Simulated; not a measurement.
Ca15FeO16: several calculations on one system

## 1. Relaxation

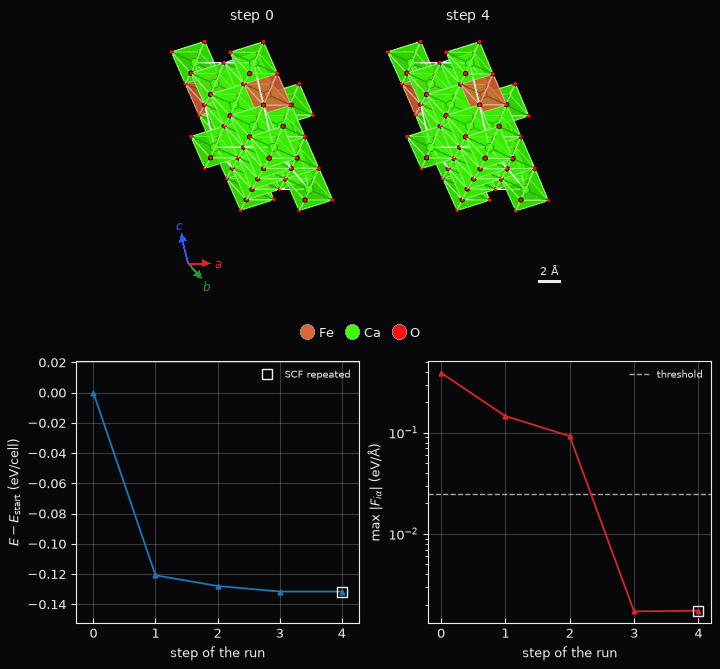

First and last geometry of a relaxation of a defect cell of composition Ca$_{15}$FeO$_{16}$, with the history of the run. A polyhedral model of the cell of the calculation, seen from a free direction.

Case: Fe on a Ca site (a), charge +0, atoms relaxed at the host's cell.

These are results of an electronic-structure code, DFT PBE, scalar-relativistic, plane waves, PAW, not measurements.

Input file:
```yaml
crystal:
  lattice:
    - [-4.8307861639, 4.8307861639, -4.8307861639]
    - [4.8307861639, -4.8307861639, -4.8307861639]
    - [-4.8307861639, -4.8307861639, 4.8307861639]
  atoms:
    - { symbol: Fe, position: [0.0, 0.25, 0.75], spin: 4.0 }
    - { symbol: Ca, position: [0.75, 0.25, 1.0] }
    - { symbol: Ca, position: [0.5, 0.25, 0.25] }
    - { symbol: Ca, position: [0.25, 0.0, 0.75] }
    - { symbol: Ca, position: [0.25, 0.25, 0.5] }
    - { symbol: Ca, position: [1.0, 1.0, 1.0] }
    - { symbol: Ca, position: [0.75, 0.0, 0.25] }
    - { symbol: Ca, position: [0.5, 0.75, 0.75] }
    - { symbol: Ca, position: [0.5, 0.0, 0.5] }
    - { symbol: Ca, position: [0.25, 0.75, 1.0] }
    - { symbol: Ca, position: [0.0, 0.75, 0.25] }
    - { symbol: Ca, position: [0.75, 0.5, 0.75] }
    - { symbol: Ca, position: [0.75, 0.75, 0.5] }
    - { symbol: Ca, position: [0.5, 0.5, 1.0] }
    - { symbol: Ca, position: [0.25, 0.5, 0.25] }
    - { symbol: Ca, position: [0.0, 0.5, 0.5] }
    - { symbol: O, position: [0.75, 0.25, 0.5] }
    - { symbol: O, position: [0.5, 0.25, 0.75] }
    - { symbol: O, position: [0.25, 0.25, 0.0] }
    - { symbol: O, position: [0.0, 0.0, 0.5] }
    - { symbol: O, position: [0.0, 0.25, 0.25] }
    - { symbol: O, position: [0.75, 0.0, 0.75] }
    - { symbol: O, position: [0.5, 0.0, 0.0] }
    - { symbol: O, position: [0.25, 0.75, 0.5] }
    - { symbol: O, position: [0.25, 0.0, 0.25] }
    - { symbol: O, position: [0.0, 0.75, 0.75] }
    - { symbol: O, position: [0.75, 0.75, 0.0] }
    - { symbol: O, position: [0.5, 0.5, 0.5] }
    - { symbol: O, position: [0.5, 0.75, 0.25] }
    - { symbol: O, position: [0.25, 0.5, 0.75] }
    - { symbol: O, position: [0.0, 0.5, 0.0] }
    - { symbol: O, position: [0.75, 0.5, 0.25] }
  host:
    lattice:
      - [0.0, 2.4153930819, 2.4153930819]
      - [2.4153930819, 0.0, 2.4153930819]
      - [2.4153930819, 2.4153930819, 0.0]
    atoms:
      - { symbol: Ca, position: [0.0, 0.0, 0.0] }
      - { symbol: O, position: [0.5, 0.5, 0.5] }
basis:
  ecutwfc: 420
  xc_grid: 2
kpoints:
  mp_grid: { grid: [2, 2, 2], shift: [0.5, 0.5, 0.5] }
hamiltonian:
  xc: pbe
scf:
  occupations: { method: gaussian, width: 0.01 }
output:
  forces: true
  stress: false
  eigenvalues: true
  populations: true
  charged_corrections:
    defect_position: [0.0, 0.25, 0.75]
    epsilon: [[16.7363, 0.0, 0.0], [0.0, 16.7363, 0.0], [0.0, 0.0, 16.7363]]
  write_density: true
  write_potential: true
  elf: true
  volumetric_format: npy
magnetization:
  spin_polarized: true
relax:
  adjacent_minimum: "off"
  f_tol: 0.025
  max_steps: 45
```

Run as
```bash
dft run input.yaml --threads 4 --pin off --max-ram 6144MiB --backend cpu --events-out ev --progress --plain --runs-dir out
```

What do the curves and the structures tell?

It converged. After 3 accepted moves (4 points after the start) the energy has fallen by 0.132 eV per cell of the calculation. Largest force component: 0.39 eV/Å at the start, 0.0017 eV/Å at the end. 1 step only repeated the SCF at the same geometry. The largest moves, 0.068 Å, are those of O17, O19, O20, O22, O30 and O31. O19 goes along [−1 0 −1]. Largest moves by element: O 0.068 Å, Ca 0.031 Å. Fe stays in place. The cell doesn't change. Near-neighbour distances that change, for instance: Fe1–O17 2.415 → 2.348 Å, Ca11–O20 2.415 → 2.483 Å, Ca10–Ca12 3.416 → 3.385 Å, Ca11–Ca14 3.416 → 3.447 Å. Bond angles that change, for instance: Ca7–O17–Ca12 180.0° → 177.8°, O17–Ca16–O30 90.0° → 87.8°.

| step | E − E(0), meV/atom | largest force component, eV/Å | note |
| --- | --- | --- | --- |
| 0 | 0.00 | 0.3917 |  |
| 1 | -3.77 | 0.1463 |  |
| 2 | -4.00 | 0.0928 |  |
| 3 | -4.11 | 0.0017 |  |
| 4 | -4.11 | 0.0017 | same geometry, SCF repeated |

Limits of the set-up: the k-point mesh is coarse for a cell with partly filled bands; the periodic images lie only 8.4 Å apart, so the values are limited by the cell's size.

## 2. Relaxation

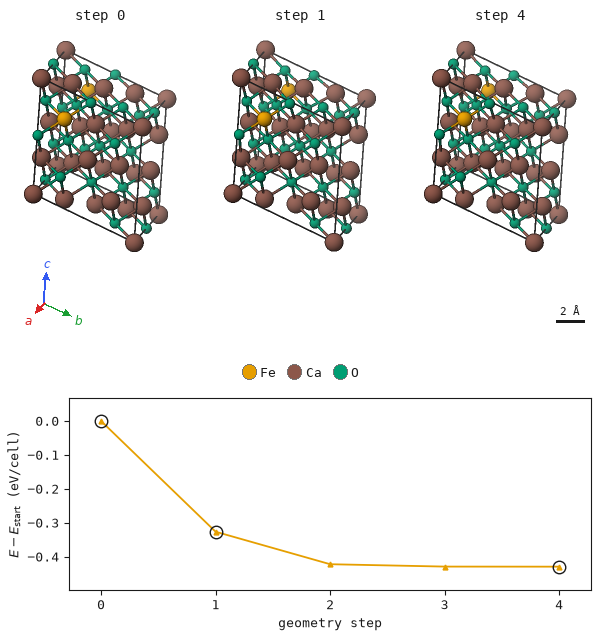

Frames of a relaxation of a defect cell of composition Ca15FeO16 (cell charge +1), marked on the history of the run. The picture is a ball-and-stick view of the cell of the calculation, seen slightly off an axis.

Case: Fe on a Ca site (a), charge +1, atoms relaxed at the host's cell.

All numbers below come from an electronic-structure code, DFT PBE, scalar-relativistic, plane waves, PAW.

Input
```yaml
crystal:
  lattice:
    - [-4.8307861639, 4.8307861639, -4.8307861639]
    - [4.8307861639, -4.8307861639, -4.8307861639]
    - [-4.8307861639, -4.8307861639, 4.8307861639]
  atoms:
    - { symbol: Fe, position: [0.0, 0.25, 0.75], spin: 4.0 }
    - { symbol: Ca, position: [0.7522833378, 0.25, 0.9977166622] }
    - { symbol: Ca, position: [0.5, 0.25, 0.25] }
    - { symbol: Ca, position: [0.2477166622, 0.0022833378, 0.75] }
    - { symbol: Ca, position: [0.2477166622, 0.25, 0.5022833378] }
    - { symbol: Ca, position: [1.0, 1.0022833378, 0.9977166622] }
    - { symbol: Ca, position: [0.7522833378, 0.0022833378, 0.2545666755] }
    - { symbol: Ca, position: [0.5, 0.75, 0.75] }
    - { symbol: Ca, position: [0.5045666755, 0.0022833378, 0.5022833378] }
    - { symbol: Ca, position: [0.2477166622, 0.7454333245, 0.9977166622] }
    - { symbol: Ca, position: [0.0, 0.75, 0.25] }
    - { symbol: Ca, position: [0.7522833378, 0.4977166622, 0.75] }
    - { symbol: Ca, position: [0.7522833378, 0.7545666755, 0.5022833378] }
    - { symbol: Ca, position: [0.4954333245, 0.4977166622, 0.9977166622] }
    - { symbol: Ca, position: [0.2477166622, 0.4977166622, 0.2454333245] }
    - { symbol: Ca, position: [0.0, 0.4977166622, 0.5022833378] }
    - { symbol: O, position: [0.7570219248, 0.25, 0.5070219248] }
    - { symbol: O, position: [0.5, 0.25, 0.75] }
    - { symbol: O, position: [0.2429780752, 0.25, -0.0070219248] }
    - { symbol: O, position: [0.0, 0.0070219248, 0.5070219248] }
    - { symbol: O, position: [0.0, 0.25, 0.25] }
    - { symbol: O, position: [0.7570219248, 0.0070219248, 0.75] }
    - { symbol: O, position: [0.5, 0.0, 0.0] }
    - { symbol: O, position: [0.25, 0.75, 0.5] }
    - { symbol: O, position: [0.25, 0.0, 0.25] }
    - { symbol: O, position: [0.0, 0.75, 0.75] }
    - { symbol: O, position: [0.75, 0.75, 0.0] }
    - { symbol: O, position: [0.5, 0.5, 0.5] }
    - { symbol: O, position: [0.5, 0.75, 0.25] }
    - { symbol: O, position: [0.2429780752, 0.4929780752, 0.75] }
    - { symbol: O, position: [0.0, 0.4929780752, -0.0070219248] }
    - { symbol: O, position: [0.75, 0.5, 0.25] }
  host:
    lattice:
      - [0.0, 2.4153930819, 2.4153930819]
      - [2.4153930819, 0.0, 2.4153930819]
      - [2.4153930819, 2.4153930819, 0.0]
    atoms:
      - { symbol: Ca, position: [0.0, 0.0, 0.0] }
      - { symbol: O, position: [0.5, 0.5, 0.5] }
total_charge: 1
basis:
  ecutwfc: 420
  xc_grid: 2
kpoints:
  mp_grid: { grid: [2, 2, 2], shift: [0.5, 0.5, 0.5] }
hamiltonian:
  xc: pbe
scf:
  occupations: { method: gaussian, width: 0.01 }
output:
  forces: true
  stress: false
  eigenvalues: true
  populations: true
  charged_corrections:
    defect_position: [0.0, 0.25, 0.75]
    epsilon: [[16.7363, 0.0, 0.0], [0.0, 16.7363, 0.0], [0.0, 0.0, 16.7363]]
  write_density: true
  write_potential: true
  elf: true
  volumetric_format: npy
magnetization:
  spin_polarized: true
relax:
  adjacent_minimum: "off"
  f_tol: 0.025
  max_steps: 45
```

Run as
```bash
dft run input.yaml --threads 4 --pin off --max-ram 6144MiB --backend cpu --events-out ev --progress --plain --runs-dir out
```

Question: Describe the path.

Answer: After 4 geometry steps the energy has fallen by 0.429 eV per cell of the calculation. Largest force component: 1 eV/Å at the start, 0.0017 eV/Å at the end. The largest moves, 0.13 Å, are those of O17, O19, O20, O22, O30 and O31. O30 goes along [−1 −1 0]. Largest moves by element: O 0.13 Å, Ca 0.01 Å. Fe stays in place. The cell doesn't change. Near-neighbour distances that change, for instance: Fe1–O17 2.348 → 2.217 Å, Ca11–O20 2.483 → 2.614 Å, Ca10–O30 2.394 → 2.404 Å, Ca11–Ca14 3.447 → 3.441 Å. Bond angles that change, for instance: O17–Ca16–O30 87.8° → 81.4°, Ca7–O17–Ca12 177.8° → 171.4°, O17–Ca16–O24 179.4° → 176.1°. The run took 32 s on 4 threads of Intel(R) Xeon(R) Platinum 8488C (Sapphire Rapids) (shared host), peak memory 1.7 GiB. From step 0 to 1: O atoms move most (0.11 Å), energy −0.326 eV per cell of the calculation. From step 1 to 4: Ca atoms move most (0.04 Å), energy −0.103 eV per cell of the calculation.

```
step  E − E(0), meV/atom  largest force component, eV/Å
   0                0.00                         1.0103
   1              -10.20                         0.3434
   2              -13.19                         0.0697
   3              -13.41                         0.0253
   4              -13.41                         0.0017
```

Limits of the set-up: the periodic images lie only 8.4 Å apart, so the values are limited by the cell's size; the cell is charged, on a uniform background, and energies carry no finite-size correction.

## 3. Defect

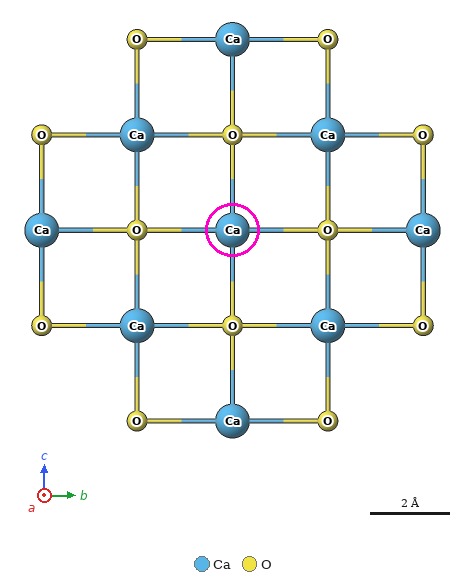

Perfect CaO. A ball-and-stick model of the atoms within 6.0 Å of one point, in a slice 3.4 Å thick across the line of sight, seen along the a axis.

Theory: DFT PBE, scalar-relativistic, plane waves, PAW. Set-up: plane-wave cutoff 420 eV; k-point mesh 2 × 2 × 2; occupations gaussian; smearing width 0.01 eV; mesh shifted by (0.5, 0.5, 0.5); collinear spin. The cell is small and the k-mesh coarse, so the numbers are rough. A uniform background neutralises the charged cell. The axes drawn are those of the host's conventional cell.

A calcium atom is replaced by iron at the ringed place, in charge state −1. The supercell has 32 sites, and the atoms are relaxed at the host's cell.

How do the neighbours respond?

In the host the Ca atom has 6 O at 2.42 Å; the Fe atom ends with 6 O at 2.45 Å. Of the host's atoms, a calcium atom moves furthest from its site, by 0.04 Å.

The relaxed defect, seen from the same direction:

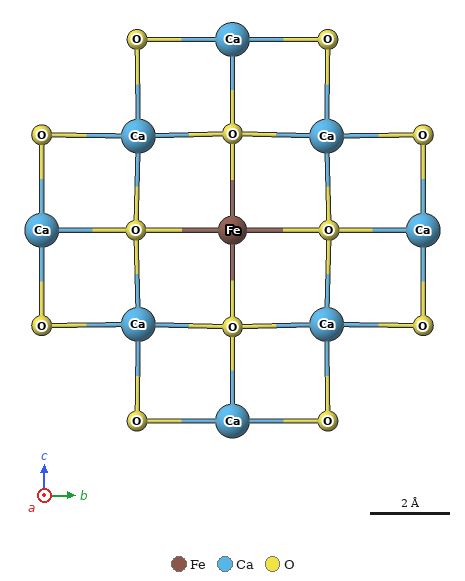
